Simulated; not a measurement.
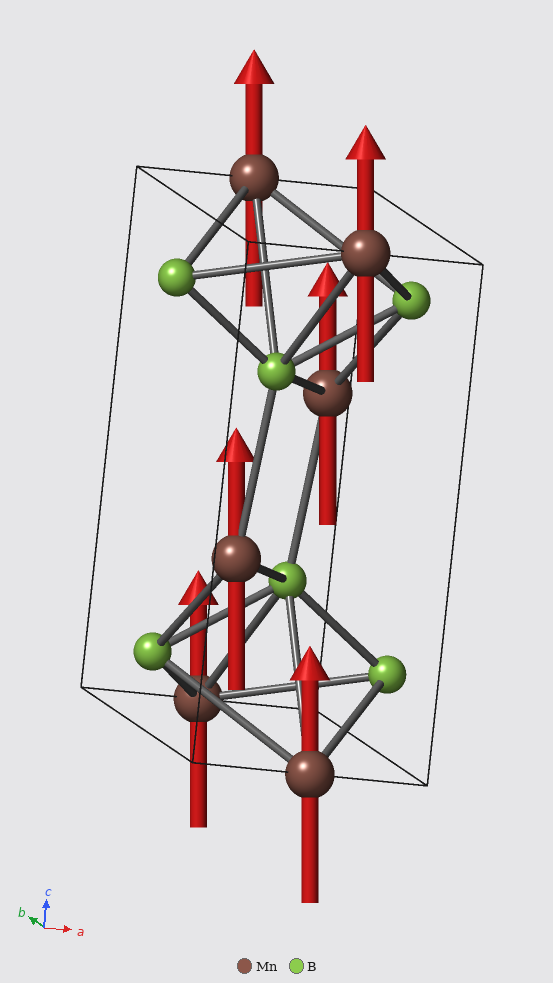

Structure drawing (ball-and-stick), viewed slightly off an axis. One cell (the run's own, in a reduced setting) is framed, with atoms on its boundary repeated. Arrows are the site magnetic moments above 0.25 μB (those induced on non-metal atoms are left out); longer means larger, and red and blue are up and down (without spin-orbit coupling the axis itself is arbitrary).

This is the state reached for Mn3B4. The calculation: DFT PBE, scalar-relativistic, plane waves, PAW, with a plane-wave cutoff of 420 eV, k-points about 0.17 Å⁻¹ apart, Gaussian smearing of 0.1 eV, collinear spins.

What is the magnetic arrangement?

Answer. Ferromagnetic (within this cell). Site moments: 3 Mn +1.7 to +1.8 μB. The net spin moment of the whole cell is 5.4 μB.

Origin of the cell: a structure as deposited in the Crystallography Open Database. The structure drawn was relaxed with DFT PBE, scalar-relativistic, plane waves, PAW.

The PBE cell relaxation behind this (7 atoms in its input) took 5.1 min on 4 threads of Intel Xeon Platinum 8488C (Sapphire Rapids), with a peak memory of 2.8 GiB. The host was shared, and the program was a development build.
